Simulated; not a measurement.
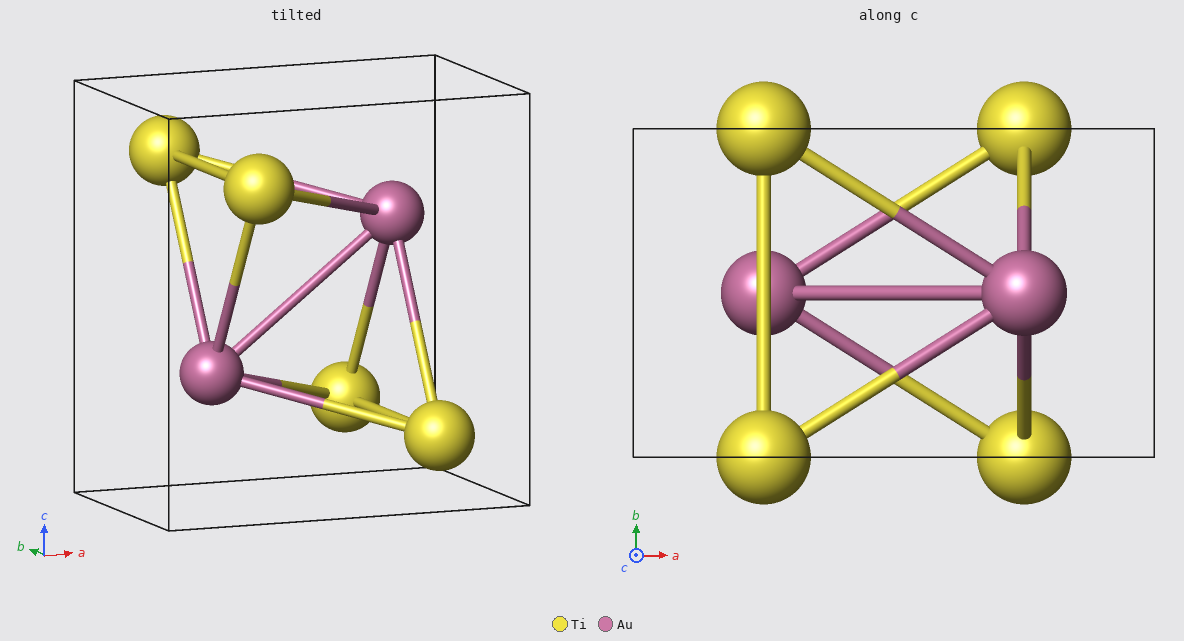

This ball-and-stick model is shown slightly off an axis and along the c axis. Thin lines show the conventional unit cell, with boundary atoms drawn in all their periodic places. Cell: a = 4.59 Å, b = 2.89 Å, c = 4.91 Å, α = 90.00°, β = 90.00°, γ = 90.00°.

Its origin is a structure listed in the Materials Project. Earlier steps of the study may have refined or changed the cell and positions. The program was used for an electronic-structure calculation on it.

### Caption:

The structure is one of TiAu. Space group: Pmma (No. 51). Lattice: primitive orthorhombic. Content of the cell: 2 Ti, 2 Au (Z = 2). About every Ti there are eight Au and four Ti in an anticuboctahedral arrangement (about 2.8 to 2.9 Å to Au, 2.9 Å to Ti). Each Au atom is coordinated by eight Ti and four Au in an anticuboctahedral arrangement (about 2.8 to 2.9 Å to Ti, 2.9 Å to Au). The bonds build a three-dimensional framework.

All computed values are from DFT PBEsol, scalar-relativistic, plane waves, PAW. Settings: a kinetic-energy cutoff of 420 eV, k-mesh 10×14×8, Gaussian smearing of 0.1 eV, collinear spins.

### Which atoms carry magnetic moments in this run, and how do they order?

The state reached is ferromagnetic. Sizes: Ti 0.5 μB; net moment 1.2 μB in the run's cell of 4 atoms.

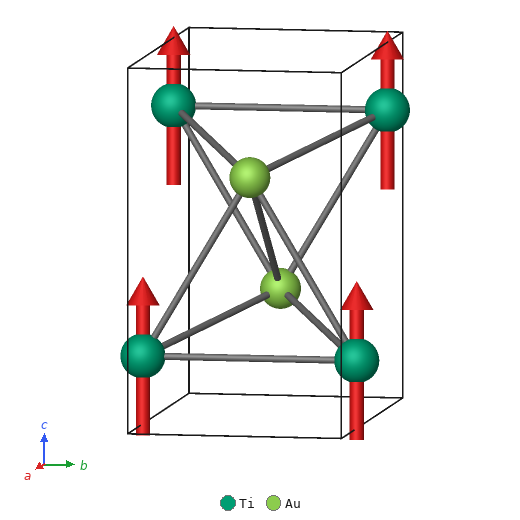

Site moments above 0.25 μB as arrows, small induced ones on non-metal atoms left out (red along the largest or up, blue against, purple across). The run's cell of 4 atoms is drawn.

### Metal or not?

No gap: in this calculation bands cross the Fermi level.

### How are the electrons shared out in a Bader analysis?

Ti +1.24 e; Au -1.24 e.

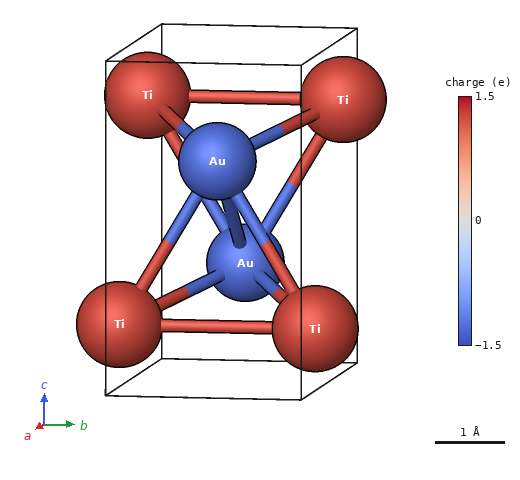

The atoms coloured by those charges. The run's cell of 4 atoms is drawn.

### Can this geometry be taken as optimised?

Yes. All forces vanish to within 0.01 eV/Å. The pressure is 0.0 GPa, close to zero.

Timing: a run of the calculation behind this (4 atoms in its input, 2 SCF iterations) took 7.4 min of wall time on one thread of Intel Xeon at 2.5 GHz (Skylake/Cascade Lake), with a peak memory of 1.5 GiB. Launch command: `dft run input.yaml --threads 1 --pin off --max-ram 2560MiB --backend cpu --events-out ev --progress --plain --runs-dir out`. The host was shared with other jobs. The program was a development build.
